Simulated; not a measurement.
**Co: single-point calculation**

Co (P-3m1, 2 atoms in the cell), computed with DFT, PBE, PAW with the program's default frozen-core files, scalar-relativistic, spin-polarised.

The structure derives from a Materials Project entry. It belongs to a series of runs on one base structure; here: free moments from the typed start, PAW files. Figures and captions count atoms from 1; the log counts them from 0 in places.

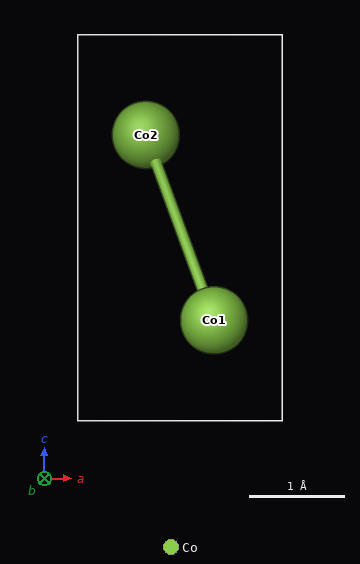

*The structure (ball-and-stick view of the cell of the calculation, along the b axis; atoms are numbered from 1 in the order of the input).*

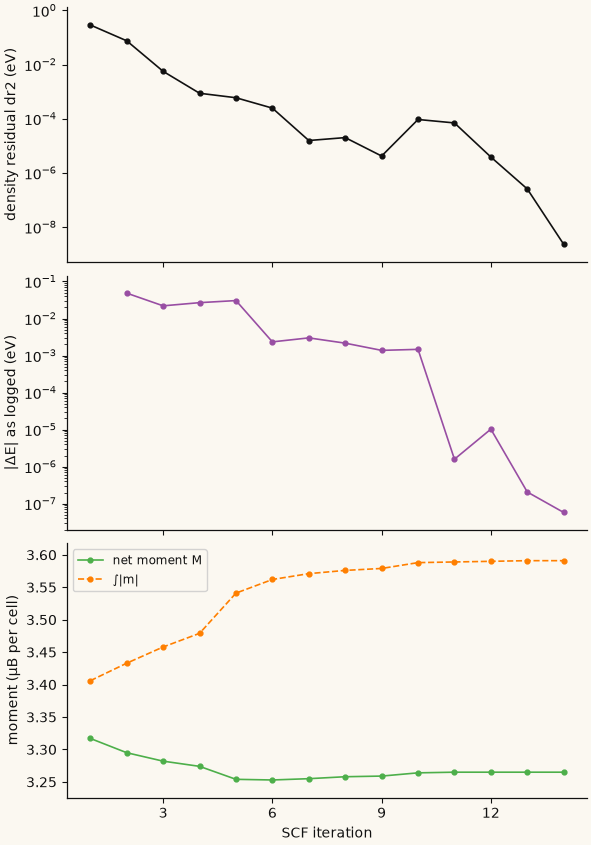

*Convergence of the self-consistent field: density residual dr2, size of the energy change and magnetic moment against the SCF iteration.*

The residual comes down, with one marked jump up, by a factor of about 20, at step 10. The net moment stays at 3.3 μB per cell.

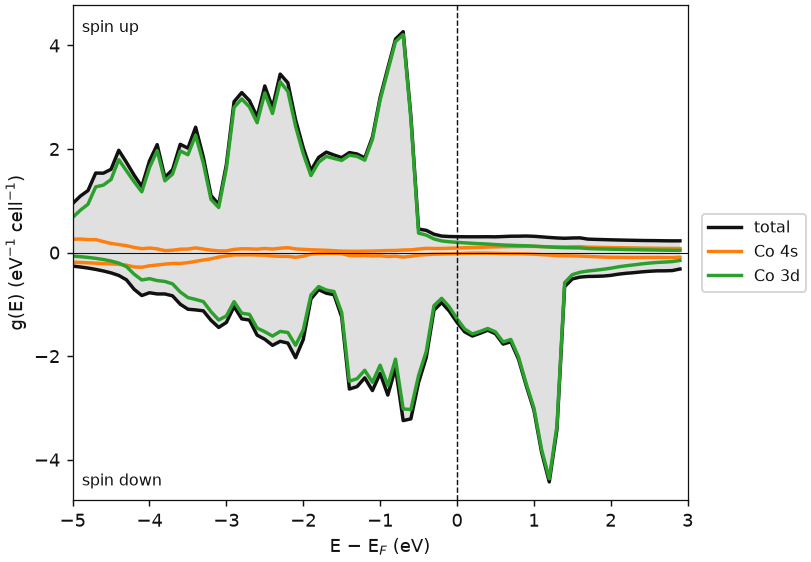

*Density of states (projected on Löwdin-orthogonalised atomic shells), with energies from the Fermi level.*

There are states at the Fermi level: a metal at this level of theory.

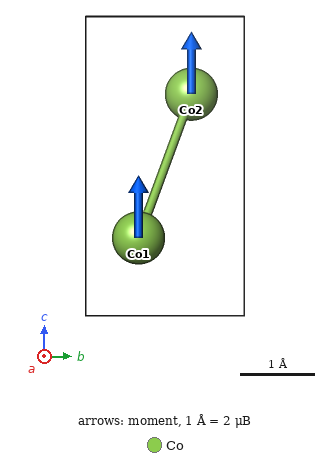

*Magnetic moments of the sites as blue arrows (ball-and-stick view of the cell of the calculation, along the a axis; atoms are numbered from 1 in the order of the input); small moments hardly show. The run is collinear, so the axis drawn is arbitrary.*

Site moments: Co1, Co2 (1.71 μB). They are counted near the atoms and needn't add up to the moment of the cell.

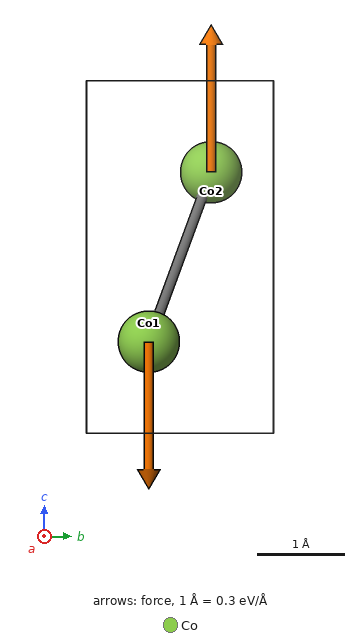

*Forces on the atoms as orange arrows (ball-and-stick view of the cell of the calculation, along the a axis; atoms are numbered from 1 in the order of the input).*

The largest act on Co1, Co2 (0.51 eV/Å). The geometry is not a stationary point of this energy.

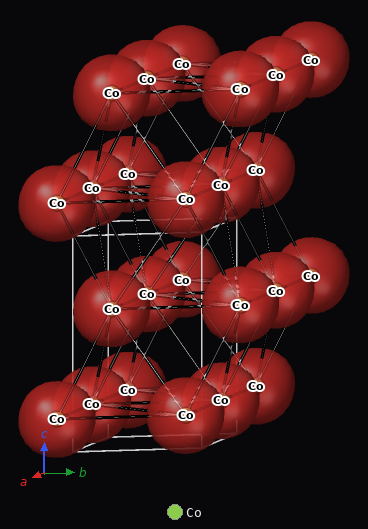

*Isosurfaces of the spin density at +0.2 (red) and −0.2 e/Å³ (blue), seen slightly off an axis. Sticks mark near contacts. The outline is the cell set on symmetry axes.*

The cell of the calculation (2 atoms) carries 3.3 μB net. Only one sign reaches the isovalue. The fields are those of the smooth PAW valence density.

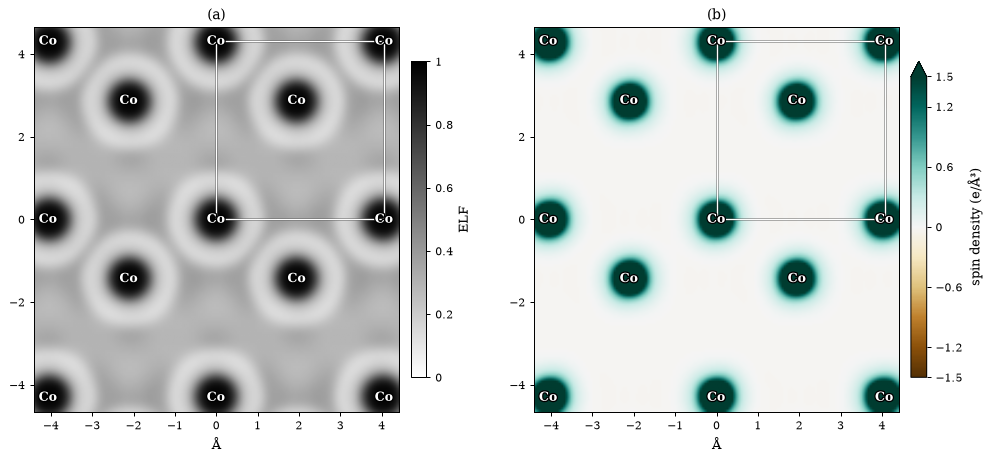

*(a) electron localisation function; (b) magnetisation density (up minus down) on the (110) plane of the conventional cell.*

The section cuts through Co sites. Co–Co (2.42 Å): the ELF is about 0.25 at the midpoint (no localised pair between them). Co–Co (2.55 Å): the ELF is about 0.25 at the midpoint (no shared electron pair). The strong features right at Co lie inside the PAW spheres (semicore, d or f shells) and say nothing about bonding. The cell of the calculation (2 atoms) carries 3.3 μB net.

The input and output of the run follow.

Input:
```yaml
crystal:
  lattice:
    - [2.4873648738, 0.0, 0.0]
    - [-1.2436824369, 2.1541211692, 0.0]
    - [0.0, 0.0, 4.0632895034]
  atoms:
    - { symbol: Co, position: [0.6666666667, 0.3333333333, 0.259861], spin: 2.0 }
    - { symbol: Co, position: [0.3333333333, 0.6666666667, 0.740139], spin: 2.0 }
magnetization:
  spin_polarized: true
kpoints:
  mp_grid: { grid: [15, 15, 8] }
scf:
  occupations: { method: fermi_dirac, width: 0.08 }
  lower_state_search: "off"
hamiltonian:
  xc: pbe
  pseudopotentials: { kind: paw }
output:
  forces: true
  stress: true
  eigenvalues: true
  populations: true
  dos: { projected: true, de: 0.1, e_range: [-8, 5] }
  write_density: true
  write_potential: true
  elf: true
  volumetric_format: npy
```

Run as:
```bash
dft run input.yaml --threads 1 --pin off --max-ram 3072MiB --backend cpu --events-out ev --progress --plain --runs-dir out
```

Log:
```
Engine: dft, aarch64-unknown-linux-gnu
Pseudopotentials: kind: paw
Pseudopotential: Co, paw, valence charge 17, recommended cutoff 420 eV (normal), Co.paw
Functional definition: PBE
  parameter kappa = 0.804
  parameter beta = 0.06672455060314922
  exchange = pbe_x(kappa = kappa, mu = beta*pi^2/3)
  correlation = pbe_c(beta = beta)
Crystal: 2 atoms, lattice volume = 21.771 Å³
Basis set: ecut = 420 eV, 391 PW (Γ), exchange–correlation on 36×36×60 points (8 copies of the dense FFT grid, shifted against one another)
Bands: 23, of which v1, the nominal top of the filled ones, is band 17 counted from 1 (16 counted from 0)
Symmetry: 12 space group operations
Space group: P-3m1 (ITA 164), of the structure as read, at distance tolerance 2.8e-5 Å
Magnetic group: BNS 164.85 (UNI 1315), of the structure as read, at distance tolerance 2.8e-5 Å
k-points: 192 of 1800
Non-local potential: Co, projectors of the file, l = 0: 3, l = 1: 2, l = 2: 3, l = 3: 1
PAW form: soft (Blöchl's): semilocal exchange-correlation on the pseudo side does not see the compensation charge
PAW one-centre angular grid: Co, 590 points (default); XC on 64 Gauss nodes
Initial density: superposition of atomic densities (chi_scale 0.1, normalization cell)
Starting moments: Σ|m| = 4 μB on 2 of 2 sites
Initial wavefunctions: pseudopotential atomic-orbital guess
Functional: x = pbe(κ = 0.804, μ = 0.2195149727645171), c = pbe(β = 0.06672455060314922)
iter 1 solved again at ethr=8.46e-4 eV; its pass at ethr=3.10e-3 eV (dr2=2.88e-1 eV) is discarded
SCF iter   1: F=—  HF=-10252.165673 eV  |F-HF|=—  |Δ(HF+E_count)|=         —  Δρ=3.71e-2 (↑2.79e-2 ↓3.71e-2)  dr2=2.88e-1  dr2_m=1.06e-1  M=3.317 μB ∫|m|=3.406 μB  β_m=0.30  ethr=8.46e-4  ⟨swp⟩=1.0  Hψ=44536  notcnv=0
preconditioner: auto → none  [metal: Δε(μ)=0.002 eV  Ē_g=9.453 eV  σ=0.080 eV  W_gap=0.01  n_scr=8 (ndim 8)  ℏωp=33.8 eV  f_vac=0.000  D(μ)=1.59/eV (n_scr^D=22)  sad-step TF]
SCF iter   2: F=—  HF=-10252.214115 eV  |F-HF|=—  |Δ(HF+E_count)|=   4.84e-2  Δρ=2.23e-2 (↑1.60e-2 ↓2.23e-2)  dr2=7.50e-2  dr2_m=5.73e-2  M=3.295 μB ∫|m|=3.433 μB  β_m=0.30  ethr=8.46e-4  ⟨swp⟩=2.0  Hψ=10976  notcnv=0
SCF iter   3: F=—  HF=-10252.236119 eV  |F-HF|=—  |Δ(HF+E_count)|=   2.20e-2  Δρ=1.39e-2 (↑1.19e-2 ↓1.39e-2)  dr2=5.60e-3  dr2_m=3.16e-2  M=3.282 μB ∫|m|=3.458 μB  β_m=0.30  ethr=2.21e-4  ⟨swp⟩=2.2  Hψ=14776  notcnv=0
SCF iter   4: F=—  HF=-10252.262955 eV  |F-HF|=—  |Δ(HF+E_count)|=   2.68e-2  Δρ=9.73e-3 (↑9.73e-3 ↓9.58e-3)  dr2=8.70e-4  dr2_m=1.81e-2  M=3.274 μB ∫|m|=3.479 μB  β_m=1.00  ethr=1.65e-5  ⟨swp⟩=2.0  Hψ=13794  notcnv=0
SCF iter   5: F=—  HF=-10252.293475 eV  |F-HF|=—  |Δ(HF+E_count)|=   3.05e-2  Δρ=4.82e-3 (↑4.82e-3 ↓2.68e-3)  dr2=5.95e-4  dr2_m=2.77e-3  M=3.254 μB ∫|m|=3.541 μB  β_m=1.00  ethr=2.56e-6  ⟨swp⟩=2.6  Hψ=18304  notcnv=0  defer=3
SCF iter   6: F=—  HF=-10252.295816 eV  |F-HF|=—  |Δ(HF+E_count)|=   2.34e-3  Δρ=2.01e-3 (↑2.01e-3 ↓7.43e-4)  dr2=2.46e-4  dr2_m=3.52e-4  M=3.253 μB ∫|m|=3.562 μB  β_m=1.00  ethr=1.75e-6  ⟨swp⟩=2.0  Hψ=14535  notcnv=0  defer=3
SCF iter   7: F=—  HF=-10252.298816 eV  |F-HF|=—  |Δ(HF+E_count)|=   3.00e-3  Δρ=7.46e-4 (↑4.01e-4 ↓7.46e-4)  dr2=1.57e-5  dr2_m=5.31e-5  M=3.255 μB ∫|m|=3.571 μB  β_m=1.00  ethr=7.25e-7  ⟨swp⟩=2.0  Hψ=14803  notcnv=0  defer=3
SCF iter   8: F=—  HF=-10252.300980 eV  |F-HF|=—  |Δ(HF+E_count)|=   2.16e-3  Δρ=5.39e-4 (↑1.73e-4 ↓5.39e-4)  dr2=2.01e-5  dr2_m=1.89e-5  M=3.258 μB ∫|m|=3.576 μB  β_m=0.30  ethr=4.63e-8  ⟨swp⟩=2.0  Hψ=15481  notcnv=0  defer=3
Mixer restart at iter 8: flushing history
spin-set hold released at iteration 8 (site moments contracting): the magnetisation degrees of freedom join the quasi-Newton model from the next iteration; the mixer history was flushed
SCF iter   9: F=—  HF=-10252.302365 eV  |F-HF|=—  |Δ(HF+E_count)|=   1.38e-3  Δρ=4.97e-4 (↑3.16e-4 ↓4.97e-4)  dr2=4.20e-6  dr2_m=3.06e-5  M=3.259 μB ∫|m|=3.579 μB  β_m=0.65  ethr=4.63e-8  ⟨swp⟩=2.0  Hψ=14356  notcnv=0  defer=3
SCF iter  10: F=—  HF=-10252.303831 eV  |F-HF|=—  |Δ(HF+E_count)|=   1.47e-3  Δρ=7.95e-4 (↑1.47e-4 ↓7.95e-4)  dr2=9.37e-5  dr2_m=2.52e-5  M=3.264 μB ∫|m|=3.588 μB  β_m=0.67  ethr=1.24e-8  ⟨swp⟩=3.1  Hψ=17584  notcnv=0  defer=3
SCF iter  11: F=—  HF=-10252.303833 eV  |F-HF|=—  |Δ(HF+E_count)|=   1.59e-6  Δρ=6.22e-4 (↑6.22e-4 ↓1.98e-4)  dr2=6.99e-5  dr2_m=1.15e-5  M=3.265 μB ∫|m|=3.589 μB  β_m=0.63  ethr=1.24e-8  ⟨swp⟩=3.2  Hψ=18054  notcnv=0  defer=3
SCF iter  12: F=—  HF=-10252.303822 eV  |F-HF|=—  |Δ(HF+E_count)|=   1.03e-5  Δρ=1.71e-4 (↑1.71e-4 ↓3.89e-5)  dr2=3.86e-6  dr2_m=1.36e-6  M=3.265 μB ∫|m|=3.590 μB  β_m=0.82  ethr=1.24e-8  ⟨swp⟩=2.0  Hψ=15721  notcnv=0  defer=3
SCF iter  13: F=—  HF=-10252.303822 eV  |F-HF|=—  |Δ(HF+E_count)|=   2.07e-7  Δρ=2.61e-5 (↑2.61e-5 ↓1.15e-5)  dr2=2.56e-7  dr2_m=2.29e-8  M=3.265 μB ∫|m|=3.591 μB  β_m=0.64  ethr=1.13e-8  ⟨swp⟩=2.0  Hψ=12055  notcnv=0  defer=3
SCF iter  14: F=-10252.303822 eV  HF=-10252.303822 eV  |F-HF|=2.87e-10  |Δ(HF+E_count)|=   5.80e-8  Δρ=4.11e-6 (↑4.11e-6 ↓3.75e-6)  dr2=2.32e-9  dr2_m=2.52e-9  M=3.265 μB ∫|m|=3.591 μB  ethr=2.94e-10  ⟨swp⟩=8.0  Hψ=52831  notcnv=0
SCF 1 converged in 14 iterations: F = -10252.303822 eV  dr2 = 2.32e-9
  greatest PAW one-centre occupation: 1.001 electrons in one spin orbital (limit 2), on the Co atom at site 1 (counted from 0), in its partial waves of l = 1
SCF converged after 14 iterations
Magnetization: 3.2654 μB (18.6327 up, 15.3673 down)
Absolute magnetization: 3.5921 μB (∫|ρ↑−ρ↓|, with the PAW one-centre terms)
Spin contamination: 0.0569 ħ² per cell (⟨S²⟩ above its minimum at these occupations)
Per-site moments (μB) at R_I (Å): [(1.7090736016269692, 0.9994691688402235), (1.709073601626969, 0.9994691688402235)]
Free energy (F): -10252.303822 eV
Harris-Foulkes:  -10252.303822 eV  (|F-HF|=2.87e-10)
Internal energy: -10252.269579 eV  (E = F + TS)
E sigma→0 (E₀):  -10252.286700 eV
Entropy (-TS):   -0.034243 eV (-17.122 meV/atom)
Fermi energy:    18.641910 eV
--- Per-component energies (eV) ---
  E_band       = -490.424718
  E_kinetic    = 907.260128
  E_local      = -5688.107034  (includes V_loc(G=0)·N_el)
  E_nonlocal   = 908.305797
  E_hartree    = 2384.785978
  E_xc         = -318.010359
  E_vxc        = -410.371958  (∫ρ·V_xc dr)
  E_paw        = -3030.343900  (= ΣΔE_a)
  E_vpaw       = -977.080259  (= ΣTr[D̂ρ^β])
  E_aug_tail   = 0.000157  (compensation charges beyond the density's cutoff)
  E_ewald      = -5416.160346
  E_smearing   = -0.034243  (= −TS)
  E_closure    = 0.000000  (closes the sum)
  Σ components = -10252.303822   (vs F -10252.303822, Δ=0.00e0)
--- Forces (eV/Å), atoms counted from 1 ---
  atom   1  Co    -0.00000000     0.00000000    -0.51352307
  atom   2  Co     0.00000000    -0.00000000     0.51352307
  max |Σ_I F_I| component: 1.11e-16 eV/Å
--- Stress (GPa, compression-positive) ---
        1.282351       0.000000       0.000000
        0.000000       1.282351      -0.000000
        0.000000      -0.000000      -0.379511
  P = ⅓ Tr σ = 0.7284 GPa (7.284 kbar)
--- Band table (eV; the first three rows and the last of 384) ---
  k-point 0 ↑: bands = ["-77.4611", "-77.4040", "-40.8592", "-40.5730", "-40.5730", "-40.5334", "-40.5254", "-40.5254", "9.6137", "13.4203", "15.9474", "15.9988", "15.9988", "16.2977", "16.2977", "16.7086", "16.7086", "17.7862", "17.7862", "18.3652", "24.7015", "40.4849", "42.9535"]
  k-point 1 ↑: bands = ["-77.4592", "-77.4060", "-40.8477", "-40.5714", "-40.5714", "-40.5452", "-40.5270", "-40.5270", "9.7685", "13.3827", "15.9047", "15.9623", "15.9623", "16.2611", "16.2611", "16.7949", "16.7949", "17.7736", "17.7775", "17.7775", "25.6059", "40.4163", "42.1994"]
  k-point 2 ↑: bands = ["-77.4539", "-77.4114", "-40.8154", "-40.5784", "-40.5670", "-40.5670", "-40.5314", "-40.5314", "10.2221", "13.1966", "15.7817", "15.9072", "15.9072", "16.1642", "16.1642", "16.7043", "16.9953", "16.9953", "17.7394", "17.7394", "27.6852", "39.1488", "40.7735"]
  k-point 191 ↓: bands = ["-75.3026", "-75.3026", "-38.7614", "-38.7614", "-38.7062", "-38.6724", "-38.5445", "-38.5445", "15.8477", "16.0770", "16.0770", "16.2020", "16.8899", "16.8899", "18.2400", "18.6539", "19.7268", "19.7268", "24.9450", "24.9450", "26.5143", "26.7154", "28.7649"]
--- Löwdin populations: 2 sites ---
  site symbol       q [e]    m [muB]
     0     Co     16.7804     1.6983
     1     Co     16.7804     1.6983
  spilling = 0.012917 (of n_electrons = 34.000000)
```

File populations.tsv:
```
# site	symbol	l	j	q_up	q_dn
# orbitals = lowdin
# n_electrons = 34.000000
# spilling = 0.012917
0	Co	0_3S	-	0.993661	0.993972
0	Co	0_4S	-	0.461536	0.497294
0	Co	1_3P	-	2.998791	2.998707
0	Co	2_3D	-	4.785351	3.051101
1	Co	0_3S	-	0.993661	0.993972
1	Co	0_4S	-	0.461536	0.497294
1	Co	1_3P	-	2.998791	2.998707
1	Co	2_3D	-	4.785351	3.051101
```

File rho_z.tsv:
```
# z_ang	rho[e/angstrom^3]	rho_spin[e/angstrom^3]
# format = dft-planar-average/11
# lattice	2.487364874	0.000000000	0.000000000
# lattice	-1.243682437	2.154121169	0.000000000
# lattice	0.000000000	0.000000000	4.063289503
# sites	2
# site	27	1.243682437	0.718040390	1.055890474
# site	27	0.000000000	1.436080779	3.007399030
0.000000	2.757696e-1	-1.007875e-2
0.135443	2.934019e-1	-6.332549e-3
0.270886	3.638493e-1	6.679828e-3
0.406329	5.361420e-1	3.240407e-2
0.541772	9.044722e-1	7.716099e-2
0.677215	1.616844e0	1.579872e-1
0.812658	2.732720e0	2.907757e-1
0.948101	3.865647e0	4.338665e-1
1.083544	4.207879e0	4.788850e-1
1.218987	3.454759e0	3.820116e-1
1.354430	2.247361e0	2.310200e-1
1.489873	1.290568e0	1.166960e-1
1.625316	7.464123e-1	5.095240e-2
1.760759	4.836305e-1	1.396275e-2
1.896202	3.720085e-1	-5.543158e-3
2.031645	3.431849e-1	-1.140839e-2
2.167088	3.720085e-1	-5.543158e-3
2.302531	4.836305e-1	1.396275e-2
2.437974	7.464123e-1	5.095240e-2
2.573417	1.290568e0	1.166960e-1
2.708860	2.247361e0	2.310200e-1
2.844303	3.454759e0	3.820116e-1
2.979746	4.207879e0	4.788850e-1
3.115189	3.865647e0	4.338665e-1
3.250632	2.732720e0	2.907757e-1
3.386075	1.616844e0	1.579872e-1
3.521518	9.044722e-1	7.716099e-2
3.656961	5.361420e-1	3.240407e-2
3.792404	3.638493e-1	6.679828e-3
3.927847	2.934019e-1	-6.332549e-3
```

File v_z.tsv:
```
# z_ang	v_es[eV]	v_tot_up[eV]	v_tot_dn[eV]
# format = dft-planar-average/11
# xc	pbe
# density_cutoff_ev	1680
# datasets	Co=:simpson_from_first_knot:soft
# lattice	2.487364874	0.000000000	0.000000000
# lattice	-1.243682437	2.154121169	0.000000000
# lattice	0.000000000	0.000000000	4.063289503
# sites	2
# site	27	1.243682437	0.718040390	1.055890474
# site	27	0.000000000	1.436080779	3.007399030
0.000000	1.849546e1	8.308345e0	7.828158e0
0.135443	1.786535e1	7.515267e0	7.146421e0
0.270886	1.576335e1	4.859366e0	4.722910e0
0.406329	1.222722e1	3.896398e-1	4.691342e-1
0.541772	7.947839e0	-5.060700e0	-4.856612e0
0.677215	3.810393e0	-1.044769e1	-1.021520e1
0.812658	5.134776e-1	-1.486237e1	-1.464141e1
0.948101	-1.498604e0	-1.762101e1	-1.741294e1
1.083544	-1.975159e0	-1.829054e1	-1.807862e1
1.218987	-8.611199e-1	-1.677652e1	-1.654842e1
1.354430	1.695895e0	-1.333216e1	-1.308964e1
1.489873	5.353250e0	-8.529469e0	-8.314591e0
1.625316	9.546947e0	-3.176913e0	-3.078469e0
1.760759	1.344618e1	1.708727e0	1.578312e0
1.896202	1.615567e1	5.083997e0	4.705758e0
2.031645	1.711524e1	6.280906e0	5.799663e0
2.167088	1.615567e1	5.083997e0	4.705758e0
2.302531	1.344618e1	1.708727e0	1.578312e0
2.437974	9.546947e0	-3.176913e0	-3.078469e0
2.573417	5.353250e0	-8.529469e0	-8.314591e0
2.708860	1.695895e0	-1.333216e1	-1.308964e1
2.844303	-8.611199e-1	-1.677652e1	-1.654842e1
2.979746	-1.975159e0	-1.829054e1	-1.807862e1
3.115189	-1.498604e0	-1.762101e1	-1.741294e1
3.250632	5.134776e-1	-1.486237e1	-1.464141e1
3.386075	3.810393e0	-1.044769e1	-1.021520e1
3.521518	7.947839e0	-5.060700e0	-4.856612e0
3.656961	1.222722e1	3.896398e-1	4.691342e-1
3.792404	1.576335e1	4.859366e0	4.722910e0
3.927847	1.786535e1	7.515267e0	7.146421e0
```

Key numbers:

| quantity | value |
| --- | --- |
| outcome | converged |
| space group (tolerance 0.01 Å) | P-3m1 (164) |
| electrons treated | 34 |
| free energy | −10252.3038 eV |
| Fermi energy | 18.642 eV |
| net moment of the cell | 3.27 μB |
| integrated absolute moment | 3.59 μB |
| pressure | 0.73 GPa |
| electronic character | metal |
| largest force (length of the vector) | 0.514 eV/Å |
| hardware | 1 thread of Arm Neoverse V1, 24 GiB of memory available, shared host |
| wall time | 24 s |
| peak memory | 0.39 GiB |
